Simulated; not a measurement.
# Run report: NaHg$_{2}$, geometry relaxation (part 1 of 3)

NaHg$_{2}$ (slab, 12 atoms in the cell), computed with DFT PBE, scalar-relativistic, plane waves, PAW, no spin polarisation.

The structure derives from an entry of the Crystallography Open Database. It belongs to a series of runs on one base structure; here: (1 0 1) slab, atoms relaxed. Figures and captions count atoms from 1; the log counts them from 0 in places.

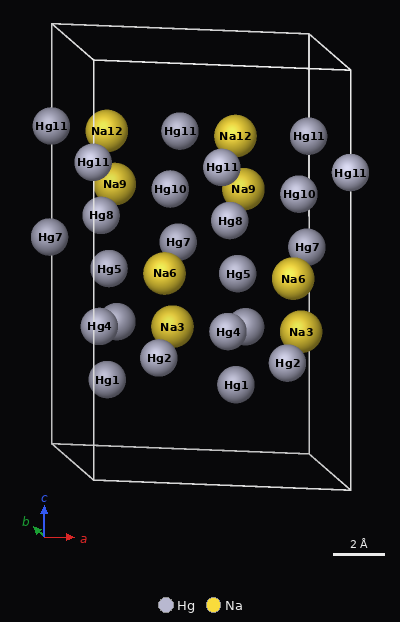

*The structure as given in the input (spheres-only view of the 2 × 1 repeat of the cell, with the vacuum cut short, seen slightly off an axis; atoms are numbered from 1 in the order of the input).*

Key numbers

```json
{"quantity": "outcome", "value": "converged"}
{"quantity": "electrons treated", "value": "196"}
{"quantity": "free energy", "value": "−116455.0222 eV"}
{"quantity": "work function, top face", "value": "2.81 eV"}
{"quantity": "work function, bottom face", "value": "3.77 eV"}
{"quantity": "Fermi energy", "value": "2.465 eV"}
{"quantity": "gap on the k-point mesh", "value": "none (metallic)"}
{"quantity": "final volume", "value": "729.15 Å³"}
{"quantity": "work function (upper face)", "value": "2.81 eV"}
{"quantity": "largest force (length of the vector) at the end", "value": "0.010 eV/Å"}
{"quantity": "hardware", "value": "4 threads of Intel Xeon @ 2.90GHz (Ice Lake), 64 GiB of memory available, shared host"}
{"quantity": "wall time", "value": "4.7 min (CPU time 18 min)"}
{"quantity": "peak memory", "value": "2.9 GiB"}
```

The program warns: the k-point mesh lowers the symmetry that the run can use; the exchange-correlation potential is rough where the density is thin. Spin–orbit coupling is left out, which matters for Hg.

Input
```yaml
crystal:
  lattice:
    - [5.1819228039, 0.0, 0.0]
    - [-2.5909614019, 5.579147871, 0.0]
    - [0.0, 0.0, 25.220747355]
  atoms:
    - { symbol: Hg, position: [0.3039170535, 0.6078341071, 0.2973742171] }
    - { symbol: Hg, position: [0.5195852677, 0.0391705353, 0.3678527503] }
    - { symbol: Na, position: [0.8235023212, 0.6470046424, 0.3854723836] }
    - { symbol: Hg, position: [0.1274193747, 0.2548387495, 0.4030920169] }
    - { symbol: Hg, position: [0.3430875889, 0.6861751777, 0.4735705501] }
    - { symbol: Na, position: [0.6470046424, 0.2940092848, 0.4911901834] }
    - { symbol: Hg, position: [0.9509216959, 0.9018433919, 0.5088098166] }
    - { symbol: Hg, position: [0.1665899101, 0.3331798202, 0.5792883498] }
    - { symbol: Na, position: [0.4705069636, 0.9410139272, 0.5969079831] }
    - { symbol: Hg, position: [0.7744240171, 0.5488480343, 0.6145276164] }
    - { symbol: Hg, position: [0.9900922313, 0.9801844626, 0.6850061496] }
    - { symbol: Na, position: [0.2940092848, 0.5880185696, 0.7026257829] }
basis:
  ecutwfc: 420
kpoints:
  mp_grid: { grid: [8, 6, 1] }
hamiltonian:
  xc: pbe
scf:
  occupations: { method: gaussian, width: 0.1 }
output:
  forces: true
  eigenvalues: true
  write_density: true
  write_potential: true
  elf: true
  volumetric_format: npy
relax:
  adjacent_minimum: "off"
  f_tol: 0.02
  max_steps: 60
efield:
  axis: 3
  dipole_correction: true
  ramp_width: 0.04
```

Launched with:
```bash
dft run input.yaml --threads 4 --pin off --max-ram 10240MiB --backend cpu --events-out ev --progress --plain --runs-dir out
```

What the program printed
```
Warning: crystal.symmetry: narrowed to the stabiliser of the k-point mesh — unitary ops 2 → 1; excluded 1 operation that carries a point of the 8×6×1 mesh (shift [0, 0, 0]) off the mesh (the run samples exactly the mesh kpoints.mp_grid names, as under crystal.symmetry.detect: false, and its converged state has the mesh's symmetry, not the crystal's; ε∞, the Born charges and the force constants of a linear response (`dielectric:` by the response, `phonons.method: dfpt`) are averaged over those of the crystal's operations that the state keeps within a tolerance, where `mesh_tensors`, `unaveraged_element` or `gamma_mean_max_change_ev_ang2` stands beside them; a row that `dielectric.field_direction` solves alone is averaged likewise, with nothing beside; a Γ-centred mesh of equal divisions is mapped onto itself by every operation and keeps the whole group, as does a half-shifted one under kpoints.further_shifts: images)
Engine: dft, x86_64-unknown-linux-gnu
Pseudopotentials: kind: paw
Pseudopotential: Hg, paw, valence charge 20, recommended cutoff 420 eV (normal), Hg.paw
Pseudopotential: Na, paw, valence charge 9, recommended cutoff 420 eV (normal), Na.paw
Functional definition: PBE
  parameter kappa = 0.804
  parameter beta = 0.06672455060314922
  exchange = pbe_x(kappa = kappa, mu = beta*pi^2/3)
  correlation = pbe_c(beta = beta)
Crystal: 12 atoms, lattice volume = 729.150 Å³
Basis set: ecut = 420 eV, 14259 PW (Γ), exchange–correlation on 72×90×360 points (8 copies of the dense FFT grid, shifted against one another)
Bands: 118, of which v1, the nominal top of the filled ones, is band 98 counted from 1 (97 counted from 0)
Symmetry: 1 space group operations
k-points: 26 of 48 (time reversal used)
Non-local potential: Hg, projectors of the file, l = 0: 3, l = 1: 2, l = 2: 2, l = 3: 1
Non-local potential: Na, projectors of the file, l = 0: 3, l = 1: 2, l = 2: 1
PAW form: soft (Blöchl's): semilocal exchange-correlation on the pseudo side does not see the compensation charge
PAW one-centre angular grid: Hg, 590 points (default); XC on 64 Gauss nodes
PAW one-centre angular grid: Na, 110 points (default); XC on 64 Gauss nodes
Initial density: superposition of atomic densities (neutral atoms: chi_scale 0, normalization atom), corrected by the library's trained network
Initial wavefunctions: pseudopotential atomic-orbital guess
Functional: x = pbe(κ = 0.804, μ = 0.2195149727645171), c = pbe(β = 0.06672455060314922)
SCF iter   1: F=—  HF=-116454.895492 eV  |F-HF|=—  |Δ(HF+E_count)|=         —  Δρ=1.49e-3  dr2=1.54e-1  ethr=1.77e-3  p=0.177 e·Å  D=4.39e-2 V/Å  ΔV_dip=-1.11 eV  dr2_dipole=6.66e-2  V_vac-E_F(+/−)=2.67/3.78 eV  ⟨swp⟩=9.4  Hψ=13327  notcnv=0  defer=84
efield: sawtooth ramp at fractional position 0.9800 (placed from the atoms, in the widest stretch of the axis that holds none; the zero of the levels goes with the place), width 0.0400; the density the first Hamiltonian is built on has a dipole p = 0.177 e·Å; the dipole correction subtracts the counter field D = 4.39e-2 V/Å, which shifts the + side's vacuum level by -1.11 eV against the − side's; the planar-averaged density in the ramp window peaks in size at 1.9e-5 e/Å³
preconditioner: auto → LDOS  [metal: Δε(μ)=0.003 eV  Ē_g=9.298 eV  σ=0.100 eV  W_gap=0.02  n_scr=118 (ndim 8)  ℏωp=13.8 eV  f_vac=0.536  D(μ)=5.87/eV (n_scr^D=14)  β→1.0]
SCF iter   2: F=—  HF=-116454.894741 eV  |F-HF|=—  |Δ(HF+E_count)|=   7.51e-4  Δρ=1.07e-3  dr2=2.86e-2  ethr=7.84e-5  p=0.176 e·Å  D=4.36e-2 V/Å  ΔV_dip=-1.10 eV  dr2_dipole=3.75e-3  V_vac-E_F(+/−)=2.69/3.79 eV  ⟨swp⟩=2.0  Hψ=4871  notcnv=0  defer=282
SCF iter   3: F=—  HF=-116454.894457 eV  |F-HF|=—  |Δ(HF+E_count)|=   2.84e-4  Δρ=9.25e-4  dr2=1.13e-2  ethr=1.46e-5  p=0.174 e·Å  D=4.32e-2 V/Å  ΔV_dip=-1.09 eV  dr2_dipole=1.19e-3  V_vac-E_F(+/−)=2.66/3.74 eV  ⟨swp⟩=2.1  Hψ=4741  notcnv=0  defer=282
SCF iter   4: F=—  HF=-116454.891486 eV  |F-HF|=—  |Δ(HF+E_count)|=   2.97e-3  Δρ=1.10e-4  dr2=2.14e-4  ethr=5.76e-6  p=0.177 e·Å  D=4.39e-2 V/Å  ΔV_dip=-1.11 eV  dr2_dipole=1.67e-5  V_vac-E_F(+/−)=2.65/3.76 eV  ⟨swp⟩=2.0  Hψ=4488  notcnv=0  defer=282
SCF iter   5: F=—  HF=-116454.891566 eV  |F-HF|=—  |Δ(HF+E_count)|=   8.04e-5  Δρ=5.67e-5  dr2=5.21e-5  ethr=1.09e-7  p=0.178 e·Å  D=4.41e-2 V/Å  ΔV_dip=-1.11 eV  dr2_dipole=1.24e-7  V_vac-E_F(+/−)=2.64/3.76 eV  ⟨swp⟩=2.0  Hψ=4961  notcnv=0  defer=277
iter 6 did not close the SCF: its close was put off until two iterations running show no level that it waits for move by more than its bar (scf_convergence_deferred on its scf_iter line)
SCF iter   6: F=-116454.891565 eV  HF=-116454.891567 eV  |F-HF|=1.79e-6  |Δ(HF+E_count)|=   2.44e-7  Δρ=1.60e-5  dr2=8.22e-6  ethr=5.10e-9  p=0.179 e·Å  D=4.43e-2 V/Å  ΔV_dip=-1.12 eV  dr2_dipole=1.92e-9  V_vac-E_F(+/−)=2.64/3.76 eV  ⟨swp⟩=20.0  Hψ=27127  notcnv=0
iter 7 did not close the SCF: its close was put off until two iterations running show no level that it waits for move by more than its bar (scf_convergence_deferred on its scf_iter line)
SCF iter   7: F=-116454.891568 eV  HF=-116454.891569 eV  |F-HF|=1.59e-7  |Δ(HF+E_count)|=   1.96e-6  Δρ=7.27e-6  dr2=7.25e-7  ethr=4.19e-9  p=0.179 e·Å  D=4.44e-2 V/Å  ΔV_dip=-1.12 eV  dr2_dipole=4.43e-8  V_vac-E_F(+/−)=2.64/3.76 eV  ⟨swp⟩=11.8  Hψ=22829  notcnv=0
SCF iter   8: F=-116454.891569 eV  HF=-116454.891569 eV  |F-HF|=3.15e-8  |Δ(HF+E_count)|=   1.18e-7  Δρ=2.88e-6  dr2=1.24e-7  ethr=3.70e-10  p=0.179 e·Å  D=4.44e-2 V/Å  ΔV_dip=-1.12 eV  dr2_dipole=1.18e-8  V_vac-E_F(+/−)=2.64/3.76 eV  ⟨swp⟩=10.0  Hψ=21542  notcnv=0
SCF 1 converged in 8 iterations: F = -116454.891569 eV  dr2 = 1.24e-7
  greatest PAW one-centre occupation: 1.000 electrons in one spin orbital (limit 2), on the Hg atom at site 6 (counted from 0), in its partial waves of l = 0
relax step   1: F+E_penalty+E_count = -116454.89156877 eV  Δ(F+E_penalty+E_count) = +0.000e0 eV  max|allowed force component| = 2.005e-1 eV/Å  Δτ_max = 0.0000 Å  (8 SCF iters, dr2 threshold 1.00e-5 eV, accepted)
Initial density: handed on by an earlier stage of this run
Initial wavefunctions: those handed on with the density
iter 1 solved again at ethr=2.04e-6 eV; its pass at ethr=3.10e-3 eV (dr2=3.99e-3 eV) is discarded
SCF iter   1: F=—  HF=-116454.938394 eV  |F-HF|=—  |Δ(HF+E_count)|=         —  Δρ=7.66e-4  dr2=4.02e-3  ethr=2.04e-6  p=0.179 e·Å  D=4.44e-2 V/Å  ΔV_dip=-1.12 eV  dr2_dipole=1.96e-7  V_vac-E_F(+/−)=2.64/3.76 eV  ⟨swp⟩=3.0  Hψ=10149  notcnv=0  defer=274
efield: sawtooth ramp at fractional position 0.9800 (handed on by an earlier solve), width 0.0400; the density the first Hamiltonian is built on has a dipole p = 0.179 e·Å; the dipole correction subtracts the counter field D = 4.44e-2 V/Å, which shifts the + side's vacuum level by -1.12 eV against the − side's; the planar-averaged density in the ramp window peaks in size at 8.8e-6 e/Å³
preconditioner: auto → LDOS  [metal: Δε(μ)=0.010 eV  Ē_g=9.249 eV  σ=0.100 eV  W_gap=0.06  n_scr=118 (ndim 8)  ℏωp=13.8 eV  f_vac=0.534  D(μ)=5.80/eV (n_scr^D=14)  β→1.0]
SCF iter   2: F=—  HF=-116454.938533 eV  |F-HF|=—  |Δ(HF+E_count)|=   1.38e-4  Δρ=5.01e-4  dr2=3.70e-3  ethr=2.04e-6  p=0.176 e·Å  D=4.36e-2 V/Å  ΔV_dip=-1.10 eV  dr2_dipole=1.96e-4  V_vac-E_F(+/−)=2.66/3.76 eV  ⟨swp⟩=2.0  Hψ=5069  notcnv=0  defer=274
SCF iter   3: F=—  HF=-116454.937705 eV  |F-HF|=—  |Δ(HF+E_count)|=   8.28e-4  Δρ=1.13e-4  dr2=1.96e-4  ethr=1.89e-6  p=0.176 e·Å  D=4.36e-2 V/Å  ΔV_dip=-1.10 eV  dr2_dipole=1.97e-5  V_vac-E_F(+/−)=2.66/3.76 eV  ⟨swp⟩=2.0  Hψ=4632  notcnv=0  defer=274
SCF iter   4: F=—  HF=-116454.937724 eV  |F-HF|=—  |Δ(HF+E_count)|=   1.81e-5  Δρ=6.39e-5  dr2=3.65e-5  ethr=9.99e-8  p=0.174 e·Å  D=4.32e-2 V/Å  ΔV_dip=-1.09 eV  dr2_dipole=1.10e-6  V_vac-E_F(+/−)=2.67/3.76 eV  ⟨swp⟩=2.0  Hψ=5092  notcnv=0  defer=274
SCF iter   5: F=—  HF=-116454.937715 eV  |F-HF|=—  |Δ(HF+E_count)|=   8.18e-6  Δρ=1.78e-5  dr2=4.40e-6  ethr=1.86e-8  p=0.174 e·Å  D=4.32e-2 V/Å  ΔV_dip=-1.09 eV  dr2_dipole=6.82e-7  V_vac-E_F(+/−)=2.67/3.76 eV  ⟨swp⟩=2.0  Hψ=5085  notcnv=0  defer=274
SCF iter   6: F=-116454.937715 eV  HF=-116454.937715 eV  |F-HF|=2.58e-8  |Δ(HF+E_count)|=   3.85e-8  Δρ=4.40e-6  dr2=3.21e-7  ethr=1.28e-9  p=0.174 e·Å  D=4.31e-2 V/Å  ΔV_dip=-1.09 eV  dr2_dipole=1.11e-12  V_vac-E_F(+/−)=2.67/3.76 eV  ⟨swp⟩=18.3  Hψ=24641  notcnv=0
SCF 2 converged in 6 iterations: F = -116454.937715 eV  dr2 = 3.21e-7
relax step   2: F+E_penalty+E_count = -116454.93771539 eV  Δ(F+E_penalty+E_count) = -4.615e-2 eV  max|allowed force component| = 1.546e-1 eV/Å  Δτ_max = 0.0862 Å  (6 SCF iters, dr2 threshold 2.51e-6 eV, accepted)
SCF iter   1: F=—  HF=-116455.005343 eV  |F-HF|=—  |Δ(HF+E_count)|=         —  Δρ=1.73e-3  dr2=2.24e-2  ethr=1.29e-4  p=0.174 e·Å  D=4.31e-2 V/Å  ΔV_dip=-1.09 eV  dr2_dipole=4.89e-5  V_vac-E_F(+/−)=2.67/3.76 eV  ⟨swp⟩=6.0  Hψ=7935  notcnv=0  defer=343
efield: sawtooth ramp at fractional position 0.9800 (handed on by an earlier solve), width 0.0400; the density the first Hamiltonian is built on has a dipole p = 0.174 e·Å; the dipole correction subtracts the counter field D = 4.31e-2 V/Å, which shifts the + side's vacuum level by -1.09 eV against the − side's; the planar-averaged density in the ramp window peaks in size at 5.2e-6 e/Å³
preconditioner: auto → LDOS  [metal: Δε(μ)=0.015 eV  Ē_g=9.222 eV  σ=0.100 eV  W_gap=0.08  n_scr=118 (ndim 8)  ℏωp=13.8 eV  f_vac=0.529  D(μ)=5.11/eV (n_scr^D=10)  β→1.0]
SCF iter   2: F=—  HF=-116455.006063 eV  |F-HF|=—  |Δ(HF+E_count)|=   7.20e-4  Δρ=1.13e-3  dr2=1.93e-2  ethr=1.14e-5  p=0.164 e·Å  D=4.07e-2 V/Å  ΔV_dip=-1.03 eV  dr2_dipole=1.43e-3  V_vac-E_F(+/−)=2.74/3.76 eV  ⟨swp⟩=2.0  Hψ=5884  notcnv=0  defer=343
SCF iter   3: F=—  HF=-116455.001625 eV  |F-HF|=—  |Δ(HF+E_count)|=   4.44e-3  Δρ=2.69e-4  dr2=9.71e-4  ethr=9.86e-6  p=0.164 e·Å  D=4.06e-2 V/Å  ΔV_dip=-1.02 eV  dr2_dipole=7.40e-5  V_vac-E_F(+/−)=2.75/3.78 eV  ⟨swp⟩=2.0  Hψ=4522  notcnv=0  defer=343
SCF iter   4: F=—  HF=-116455.001600 eV  |F-HF|=—  |Δ(HF+E_count)|=   2.49e-5  Δρ=1.22e-4  dr2=1.54e-4  ethr=4.95e-7  p=0.159 e·Å  D=3.96e-2 V/Å  ΔV_dip=-1.00 eV  dr2_dipole=8.40e-9  V_vac-E_F(+/−)=2.78/3.77 eV  ⟨swp⟩=2.0  Hψ=4529  notcnv=0  defer=343
SCF iter   5: F=—  HF=-116455.001568 eV  |F-HF|=—  |Δ(HF+E_count)|=   3.15e-5  Δρ=3.66e-5  dr2=1.75e-5  ethr=7.88e-8  p=0.159 e·Å  D=3.95e-2 V/Å  ΔV_dip=-1.00 eV  dr2_dipole=2.34e-7  V_vac-E_F(+/−)=2.78/3.78 eV  ⟨swp⟩=2.0  Hψ=5104  notcnv=0  defer=343
SCF iter   6: F=—  HF=-116455.001570 eV  |F-HF|=—  |Δ(HF+E_count)|=   2.05e-6  Δρ=1.22e-5  dr2=3.16e-6  ethr=8.91e-9  p=0.158 e·Å  D=3.93e-2 V/Å  ΔV_dip=-0.99 eV  dr2_dipole=2.64e-7  V_vac-E_F(+/−)=2.78/3.78 eV  ⟨swp⟩=2.0  Hψ=4526  notcnv=0  defer=343
SCF iter   7: F=-116455.001570 eV  HF=-116455.001571 eV  |F-HF|=9.62e-7  |Δ(HF+E_count)|=   4.44e-7  Δρ=8.60e-6  dr2=1.26e-6  ethr=7.62e-10  p=0.158 e·Å  D=3.93e-2 V/Å  ΔV_dip=-0.99 eV  dr2_dipole=7.82e-8  V_vac-E_F(+/−)=2.78/3.78 eV  ⟨swp⟩=18.5  Hψ=24929  notcnv=0
SCF 3 converged in 7 iterations: F = -116455.001570 eV  dr2 = 1.26e-6
relax step   3: F+E_penalty+E_count = -116455.00156991 eV  Δ(F+E_penalty+E_count) = -6.385e-2 eV  max|allowed force component| = 7.786e-2 eV/Å  Δτ_max = 0.1934 Å  (7 SCF iters, dr2 threshold 1.49e-6 eV, accepted)
```
